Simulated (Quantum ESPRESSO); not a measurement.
## Electronic-structure run, with input and output: Cl (part 1 of 3)

Cl (Cmce, 4 atoms in the cell), computed with Kohn-Sham DFT of a periodic cell, r2SCAN, SG15 PBE 1.2, no spin polarisation (Quantum ESPRESSO 7.5).

The structure derives from an entry of the Crystallography Open Database.

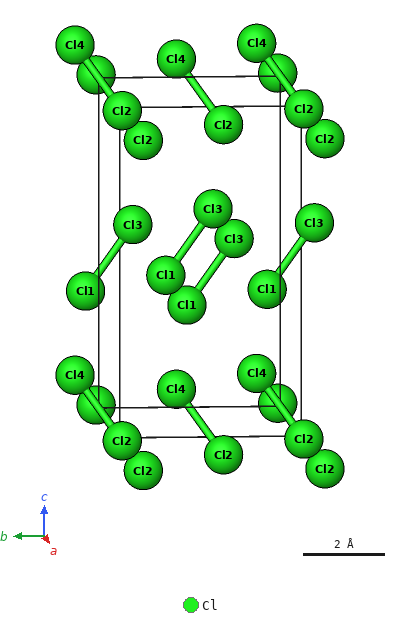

Figure 1. The structure as given in the input (ball-and-stick view of the cell 2 times as large as that of the calculation, set on its symmetry axes, seen at an oblique angle; atoms are numbered from 1 in the order of the input). Near neighbours in the crystal (not all of them lie inside the picture): Cl has 1 Cl at 2.02 Å.

**Input**
```
&CONTROL
  calculation = 'scf'
  prefix = 'pwscf'
  outdir = './tmp'
  pseudo_dir = './pseudo'
  tprnfor = .true.
  tstress = .true.
  disk_io = 'low'
/
&SYSTEM
  ibrav = 0
  celldm(1) = 8
  nat = 4
  ntyp = 1
  ecutwfc = 58
  nbnd = 21
  input_dft = 'r2scan'
  occupations = 'smearing'
  smearing = 'fd'
  degauss = 0.00367493
  nosym = .true.
/
&ELECTRONS
  conv_thr = 1d-08
  electron_maxstep = 120
  mixing_beta = 0.5
/
ATOMIC_SPECIES
Cl    35.4500 Cl_ONCV_PBE-1.2.upf
CELL_PARAMETERS alat
  0.7428985827435  -0.5314854725510   0.0000000000000
  0.7428985827435   0.5314854725510   0.0000000000000
  0.0000000000000   0.0000000000000   1.9393314353972
ATOMIC_POSITIONS crystal
Cl     0.3700000000    0.6300000000    0.4000000000
Cl     0.1300000000    0.8700000000    0.9000000000
Cl     0.6300000000    0.3700000000    0.6000000000
Cl     0.8700000000    0.1300000000    0.1000000000
K_POINTS automatic
7 7 4 0 0 0
```

**File bands.in**
```
&CONTROL
  calculation = 'bands'
  prefix = 'pwscf'
  outdir = './tmp'
  pseudo_dir = './pseudo'
  disk_io = 'low'
  verbosity = 'high'
/
&SYSTEM
  ibrav = 0
  celldm(1) = 8
  nat = 4
  ntyp = 1
  ecutwfc = 58
  nbnd = 21
  input_dft = 'r2scan'
  occupations = 'smearing'
  smearing = 'fd'
  degauss = 0.00367493
  nosym = .true.
/
&ELECTRONS
  conv_thr = 1d-08
  electron_maxstep = 120
  mixing_beta = 0.5
  diago_full_acc = .true.
  startingwfc = 'random'
/
ATOMIC_SPECIES
Cl    35.4500 Cl_ONCV_PBE-1.2.upf
CELL_PARAMETERS alat
  0.7428985827435  -0.5314854725510   0.0000000000000
  0.7428985827435   0.5314854725510   0.0000000000000
  0.0000000000000   0.0000000000000   1.9393314353972
ATOMIC_POSITIONS crystal
Cl     0.3700000000    0.6300000000    0.4000000000
Cl     0.1300000000    0.8700000000    0.9000000000
Cl     0.6300000000    0.3700000000    0.6000000000
Cl     0.8700000000    0.1300000000    0.1000000000
K_POINTS crystal
60
 0.0000000000  0.0000000000  0.0000000000 1
 0.0539938443 -0.0539938443  0.0000000000 1
 0.1079876887 -0.1079876887  0.0000000000 1
 0.1619815330 -0.1619815330  0.0000000000 1
 0.2159753774 -0.2159753774  0.0000000000 1
 0.2699692217 -0.2699692217  0.0000000000 1
 0.3239630661 -0.3239630661  0.0000000000 1
 0.3779569104 -0.3779569104  0.0000000000 1
 0.2834676828 -0.4084676828  0.0000000000 1
 0.1889784552 -0.4389784552  0.0000000000 1
 0.0944892276 -0.4694892276  0.0000000000 1
 0.0000000000 -0.5000000000  0.0000000000 1
 0.0000000000 -0.5000000000 -0.2500000000 1
 0.0000000000 -0.5000000000 -0.5000000000 1
 0.0944892276 -0.4694892276 -0.5000000000 1
 0.1889784552 -0.4389784552 -0.5000000000 1
 0.2834676828 -0.4084676828 -0.5000000000 1
 0.3779569104 -0.3779569104 -0.5000000000 1
 0.3307122966 -0.3307122966 -0.5000000000 1
 0.2834676828 -0.2834676828 -0.5000000000 1
 0.2362230690 -0.2362230690 -0.5000000000 1
 0.1889784552 -0.1889784552 -0.5000000000 1
 0.1417338414 -0.1417338414 -0.5000000000 1
 0.0944892276 -0.0944892276 -0.5000000000 1
 0.0472446138 -0.0472446138 -0.5000000000 1
 0.0000000000  0.0000000000 -0.5000000000 1
 0.0000000000  0.0000000000 -0.2500000000 1
 0.0000000000  0.0000000000  0.0000000000 1
-0.0555555556 -0.0555555556  0.0000000000 1
-0.1111111111 -0.1111111111  0.0000000000 1
-0.1666666667 -0.1666666667  0.0000000000 1
-0.2222222222 -0.2222222222  0.0000000000 1
-0.2777777778 -0.2777777778  0.0000000000 1
-0.3333333333 -0.3333333333  0.0000000000 1
-0.3888888889 -0.3888888889  0.0000000000 1
-0.4444444444 -0.4444444444  0.0000000000 1
-0.5000000000 -0.5000000000  0.0000000000 1
-0.4389784552 -0.5610215448  0.0000000000 1
-0.3779569104 -0.6220430896  0.0000000000 1
-0.3779569104 -0.6220430896 -0.1666666667 1
-0.3779569104 -0.6220430896 -0.3333333333 1
-0.3779569104 -0.6220430896 -0.5000000000 1
-0.4186379403 -0.5813620597 -0.5000000000 1
-0.4593189701 -0.5406810299 -0.5000000000 1
-0.5000000000 -0.5000000000 -0.5000000000 1
-0.5000000000 -0.5000000000 -0.3333333333 1
-0.5000000000 -0.5000000000 -0.1666666667 1
-0.5000000000 -0.5000000000  0.0000000000 1
 0.0000000000  0.0000000000 -0.5000000000 1
-0.0454545455 -0.0454545455 -0.5000000000 1
-0.0909090909 -0.0909090909 -0.5000000000 1
-0.1363636364 -0.1363636364 -0.5000000000 1
-0.1818181818 -0.1818181818 -0.5000000000 1
-0.2272727273 -0.2272727273 -0.5000000000 1
-0.2727272727 -0.2727272727 -0.5000000000 1
-0.3181818182 -0.3181818182 -0.5000000000 1
-0.3636363636 -0.3636363636 -0.5000000000 1
-0.4090909091 -0.4090909091 -0.5000000000 1
-0.4545454545 -0.4545454545 -0.5000000000 1
-0.5000000000 -0.5000000000 -0.5000000000 1
```

Machine: 2 threads of Intel Xeon (Sapphire Rapids), 64 GiB of memory available, shared host.

Launch command:
```bash
OMP_NUM_THREADS=1 mpirun -n 2 pw.x -nk 2 -in pw.in > pw.out
OMP_NUM_THREADS=1 mpirun -n 2 pw.x -nk 2 -in bands.in > bands.out
```

**What the program printed**
```
This program is part of the open-source Quantum ESPRESSO suite
     for quantum simulation of materials; please cite
         "P. Giannozzi et al., J. Phys.:Condens. Matter 21 395502 (2009);
         "P. Giannozzi et al., J. Phys.:Condens. Matter 29 465901 (2017);
         "P. Giannozzi et al., J. Chem. Phys. 152 154105 (2020);
          URL
     in publications or presentations arising from this work. More details at

     IMPORTANT: XC functional enforced from input :
     Exchange-correlation= R2SCAN
                           (   0   0   0   0   0 497 498)
     Any further DFT definition will be discarded
     Please, verify this is what you really want

     K-points division:     npool     =       2
     Subspace diagonalization in iterative solution of the eigenvalue problem:
     a serial algorithm will be used

     G-vector sticks info
     --------------------
     sticks:   dense  smooth     PW     G-vecs:    dense   smooth      PW
     Sum         937     937    277                46863    46863    7533

     Using Slab Decomposition

     bravais-lattice index     =            0
     lattice parameter (alat)  =       8.0000  a.u.
     unit-cell volume          =     784.1027 (a.u.)^3
     number of atoms/cell      =            4
     number of atomic types    =            1
     number of electrons       =        28.00
     number of Kohn-Sham states=           21
     kinetic-energy cutoff     =      58.0000  Ry
     charge density cutoff     =     232.0000  Ry
     scf convergence threshold =      1.0E-08
     mixing beta               =       0.5000
     number of iterations used =            8  plain     mixing
     Exchange-correlation= R2SCAN
                           (   0   0   0   0   0 497 498)

     celldm(1)=   8.000000  celldm(2)=   0.000000  celldm(3)=   0.000000
     celldm(4)=   0.000000  celldm(5)=   0.000000  celldm(6)=   0.000000

     crystal axes: (cart. coord. in units of alat)
               a(1) = (   0.742899  -0.531485   0.000000 )
               a(2) = (   0.742899   0.531485   0.000000 )
               a(3) = (   0.000000   0.000000   1.939331 )

     reciprocal axes: (cart. coord. in units 2 pi/alat)
               b(1) = (  0.673039 -0.940759  0.000000 )
               b(2) = (  0.673039  0.940759 -0.000000 )
               b(3) = ( -0.000000  0.000000  0.515642 )

     PseudoPot. # 1 for Cl read from file:
     Cl_ONCV_PBE-1.2.upf
     Pseudo is Norm-conserving, Zval =  7.0
     Generated using ONCVPSP code by D. R. Hamann
     Using radial grid of  602 points,  4 beta functions with:
                l(1) =   0
                l(2) =   0
                l(3) =   1
                l(4) =   1

     atomic species   valence    mass     pseudopotential
     Cl                7.00    35.45000     Cl( 1.00)

     No symmetry found

   Cartesian axes

     site n.     atom                  positions (alat units)
         1        Cl     tau(   1) = (   0.7428986   0.1381862   0.7757326  )
         2        Cl     tau(   2) = (   0.7428986   0.3932992   1.7453983  )
         3        Cl     tau(   3) = (   0.7428986  -0.1381862   1.1635989  )
         4        Cl     tau(   4) = (   0.7428986  -0.3932992   0.1939331  )

     number of k points=    99  Fermi-Dirac smearing, width (Ry)=  0.0037
                       cart. coord. in units 2pi/alat
        k(    1) = (   0.0000000   0.0000000   0.0000000), wk =   0.0102041
        k(    2) = (   0.0000000   0.0000000   0.1289104), wk =   0.0204082
        k(    3) = (   0.0000000   0.0000000  -0.2578208), wk =   0.0102041
        k(    4) = (   0.0961485   0.1343942   0.0000000), wk =   0.0204082
        k(    5) = (   0.0961485   0.1343942   0.1289104), wk =   0.0204082
        k(    6) = (   0.0961485   0.1343942  -0.2578208), wk =   0.0204082
        k(    7) = (   0.0961485   0.1343942  -0.1289104), wk =   0.0204082
        k(    8) = (   0.1922970   0.2687884   0.0000000), wk =   0.0204082
        k(    9) = (   0.1922970   0.2687884   0.1289104), wk =   0.0204082
        k(   10) = (   0.1922970   0.2687884  -0.2578208), wk =   0.0204082
        k(   11) = (   0.1922970   0.2687884  -0.1289104), wk =   0.0204082
        k(   12) = (   0.2884454   0.4031826   0.0000000), wk =   0.0204082
        k(   13) = (   0.2884454   0.4031826   0.1289104), wk =   0.0204082
        k(   14) = (   0.2884454   0.4031826  -0.2578208), wk =   0.0204082
        k(   15) = (   0.2884454   0.4031826  -0.1289104), wk =   0.0204082
        k(   16) = (   0.0961485  -0.1343942   0.0000000), wk =   0.0204082
        k(   17) = (   0.0961485  -0.1343942   0.1289104), wk =   0.0204082
        k(   18) = (   0.0961485  -0.1343942  -0.2578208), wk =   0.0204082
        k(   19) = (   0.0961485  -0.1343942  -0.1289104), wk =   0.0204082
        k(   20) = (   0.1922970  -0.0000000   0.0000000), wk =   0.0204082
        k(   21) = (   0.1922970  -0.0000000   0.1289104), wk =   0.0204082
        k(   22) = (   0.1922970  -0.0000000  -0.2578208), wk =   0.0204082
        k(   23) = (   0.1922970  -0.0000000  -0.1289104), wk =   0.0204082
        k(   24) = (   0.2884454   0.1343942   0.0000000), wk =   0.0204082
        k(   25) = (   0.2884454   0.1343942   0.1289104), wk =   0.0204082
        k(   26) = (   0.2884454   0.1343942  -0.2578208), wk =   0.0204082
        k(   27) = (   0.2884454   0.1343942  -0.1289104), wk =   0.0204082
        k(   28) = (   0.3845939   0.2687884   0.0000000), wk =   0.0204082
        k(   29) = (   0.3845939   0.2687884   0.1289104), wk =   0.0204082
        k(   30) = (   0.3845939   0.2687884  -0.2578208), wk =   0.0204082
        k(   31) = (   0.3845939   0.2687884  -0.1289104), wk =   0.0204082
        k(   32) = (  -0.1922970  -0.5375768   0.0000000), wk =   0.0204082
        k(   33) = (  -0.1922970  -0.5375768   0.1289104), wk =   0.0204082
        k(   34) = (  -0.1922970  -0.5375768  -0.2578208), wk =   0.0204082
        k(   35) = (  -0.1922970  -0.5375768  -0.1289104), wk =   0.0204082
        k(   36) = (  -0.0961485  -0.4031826   0.0000000), wk =   0.0204082
        k(   37) = (  -0.0961485  -0.4031826   0.1289104), wk =   0.0204082
        k(   38) = (  -0.0961485  -0.4031826  -0.2578208), wk =   0.0204082
        k(   39) = (  -0.0961485  -0.4031826  -0.1289104), wk =   0.0204082
        k(   40) = (  -0.0000000  -0.2687884   0.0000000), wk =   0.0204082
        k(   41) = (  -0.0000000  -0.2687884   0.1289104), wk =   0.0204082
        k(   42) = (  -0.0000000  -0.2687884  -0.2578208), wk =   0.0204082
        k(   43) = (  -0.0000000  -0.2687884  -0.1289104), wk =   0.0204082
        k(   44) = (   0.1922970  -0.2687884   0.0000000), wk =   0.0204082
        k(   45) = (   0.1922970  -0.2687884   0.1289104), wk =   0.0204082
        k(   46) = (   0.1922970  -0.2687884  -0.2578208), wk =   0.0204082
        k(   47) = (   0.1922970  -0.2687884  -0.1289104), wk =   0.0204082
        k(   48) = (   0.2884454  -0.1343942   0.0000000), wk =   0.0204082
        k(   49) = (   0.2884454  -0.1343942   0.1289104), wk =   0.0204082
        k(   50) = (   0.2884454  -0.1343942  -0.2578208), wk =   0.0204082
        k(   51) = (   0.2884454  -0.1343942  -0.1289104), wk =   0.0204082
        k(   52) = (   0.3845939  -0.0000000   0.0000000), wk =   0.0204082
        k(   53) = (   0.3845939  -0.0000000   0.1289104), wk =   0.0204082
        k(   54) = (   0.3845939  -0.0000000  -0.2578208), wk =   0.0204082
        k(   55) = (   0.3845939  -0.0000000  -0.1289104), wk =   0.0204082
        k(   56) = (   0.4807424   0.1343942   0.0000000), wk =   0.0204082
        k(   57) = (   0.4807424   0.1343942   0.1289104), wk =   0.0204082
        k(   58) = (   0.4807424   0.1343942  -0.2578208), wk =   0.0204082
        k(   59) = (   0.4807424   0.1343942  -0.1289104), wk =   0.0204082
        k(   60) = (  -0.0961485  -0.6719711   0.0000000), wk =   0.0204082
        k(   61) = (  -0.0961485  -0.6719711   0.1289104), wk =   0.0204082
        k(   62) = (  -0.0961485  -0.6719711  -0.2578208), wk =   0.0204082
        k(   63) = (  -0.0961485  -0.6719711  -0.1289104), wk =   0.0204082
        k(   64) = (  -0.0000000  -0.5375768   0.0000000), wk =   0.0204082
        k(   65) = (  -0.0000000  -0.5375768   0.1289104), wk =   0.0204082
        k(   66) = (  -0.0000000  -0.5375768  -0.2578208), wk =   0.0204082
        k(   67) = (  -0.0000000  -0.5375768  -0.1289104), wk =   0.0204082
        k(   68) = (   0.0961485  -0.4031826   0.0000000), wk =   0.0204082
        k(   69) = (   0.0961485  -0.4031826   0.1289104), wk =   0.0204082
        k(   70) = (   0.0961485  -0.4031826  -0.2578208), wk =   0.0204082
        k(   71) = (   0.0961485  -0.4031826  -0.1289104), wk =   0.0204082
        k(   72) = (   0.2884454  -0.4031826   0.0000000), wk =   0.0204082
        k(   73) = (   0.2884454  -0.4031826   0.1289104), wk =   0.0204082
        k(   74) = (   0.2884454  -0.4031826  -0.2578208), wk =   0.0204082
        k(   75) = (   0.2884454  -0.4031826  -0.1289104), wk =   0.0204082
        k(   76) = (   0.3845939  -0.2687884   0.0000000), wk =   0.0204082
        k(   77) = (   0.3845939  -0.2687884   0.1289104), wk =   0.0204082
        k(   78) = (   0.3845939  -0.2687884  -0.2578208), wk =   0.0204082
        k(   79) = (   0.3845939  -0.2687884  -0.1289104), wk =   0.0204082
        k(   80) = (   0.4807424  -0.1343942   0.0000000), wk =   0.0204082
        k(   81) = (   0.4807424  -0.1343942   0.1289104), wk =   0.0204082
        k(   82) = (   0.4807424  -0.1343942  -0.2578208), wk =   0.0204082
        k(   83) = (   0.4807424  -0.1343942  -0.1289104), wk =   0.0204082
        k(   84) = (   0.5768909  -0.0000000   0.0000000), wk =   0.0204082
        k(   85) = (   0.5768909  -0.0000000   0.1289104), wk =   0.0204082
        k(   86) = (   0.5768909  -0.0000000  -0.2578208), wk =   0.0204082
        k(   87) = (   0.5768909  -0.0000000  -0.1289104), wk =   0.0204082
        k(   88) = (  -0.0000000  -0.8063653   0.0000000), wk =   0.0204082
        k(   89) = (  -0.0000000  -0.8063653   0.1289104), wk =   0.0204082
        k(   90) = (  -0.0000000  -0.8063653  -0.2578208), wk =   0.0204082
        k(   91) = (  -0.0000000  -0.8063653  -0.1289104), wk =   0.0204082
        k(   92) = (   0.0961485  -0.6719711   0.0000000), wk =   0.0204082
        k(   93) = (   0.0961485  -0.6719711   0.1289104), wk =   0.0204082
        k(   94) = (   0.0961485  -0.6719711  -0.2578208), wk =   0.0204082
        k(   95) = (   0.0961485  -0.6719711  -0.1289104), wk =   0.0204082
        k(   96) = (   0.1922970  -0.5375768   0.0000000), wk =   0.0204082
        k(   97) = (   0.1922970  -0.5375768   0.1289104), wk =   0.0204082
        k(   98) = (   0.1922970  -0.5375768  -0.2578208), wk =   0.0204082
        k(   99) = (   0.1922970  -0.5375768  -0.1289104), wk =   0.0204082

     Dense  grid:    46863 G-vectors     FFT dimensions: (  36,  36,  75)

     WARNING: libxc functional with ID  497 depends
      on external parameters: check the user_guide of
      QE if you need to modify them or to check their
      default values.

     WARNING: libxc functional with ID  498 depends
      on external parameters: check the user_guide of
      QE if you need to modify them or to check their
      default values.

     Initial potential from superposition of free atoms

     starting charge      27.9813, renormalised to      28.0000
     Starting wfcs are random

     Self-consistent Calculation

     iteration #  1     ecut=    58.00 Ry     beta= 0.50
     Davidson diagonalization with overlap
     ethr =  1.00E-02,  avg # of iterations =  8.6

     total energy              =    -120.80117501 Ry
     estimated scf accuracy    <       0.93921921 Ry

     iteration #  2     ecut=    58.00 Ry     beta= 0.50
     Davidson diagonalization with overlap
     ethr =  3.35E-03,  avg # of iterations =  1.0

     total energy              =    -120.82910490 Ry
     estimated scf accuracy    <       0.23412466 Ry
```

Cost: the r2SCAN band structure behind this (4 atoms in its input) needed 8.1 min (wall time) on 2 MPI ranks of Intel Xeon Platinum 8488C (Sapphire Rapids). The machine was shared, so the time is rough.
